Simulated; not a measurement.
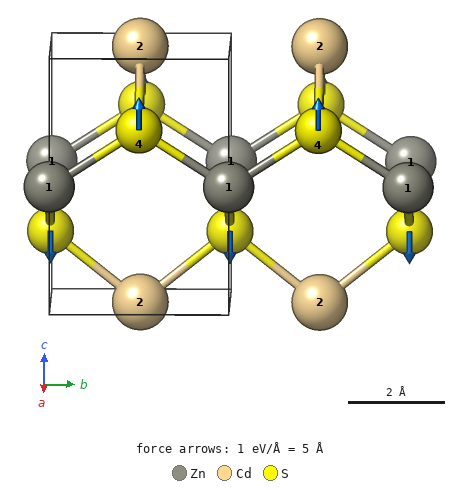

A changed version of a crystal of ZnCdS2 (built on the database structure type) at its r2SCAN-relaxed geometry, with the computed forces as blue arrows. A ball-and-stick model of the cell of the calculation, repeated 1 × 2 × 1 with one cell outlined, seen from a free direction.

Theory: DFT, HSE06, plane waves, PAW. (plane-wave cutoff 420 eV; k-point mesh 4 × 4 × 4; occupations fixed; no spin polarisation)

Q: Describe the distortion and the response.

A: All lengths are scaled by −5.4 % (volume −15.2 %). The atoms were relaxed with r2SCAN under that strain, and this is a single point on that geometry. It costs 170 meV per atom. Pressure: 0.8 GPa before, 17.4 GPa after. The largest forces, 0.14 eV/Å, act on 2 S atoms of the calculation's cell. The band gap goes from 2.55 to 3.08 eV. Near-neighbour distances before and after: S–Zn 2.355 → 2.224 Å, Cd–S 2.528 → 2.398 Å. The space group stays P-4m2 (No. 115).

Cost: of two timed runs behind this (HSE06 single point; inputs of 4 atoms), the shorter took 62 s of wall time and the longer 80 s, on 4 threads of Arm Neoverse N1. The hosts were shared, so the times are rough. The program was a development build.
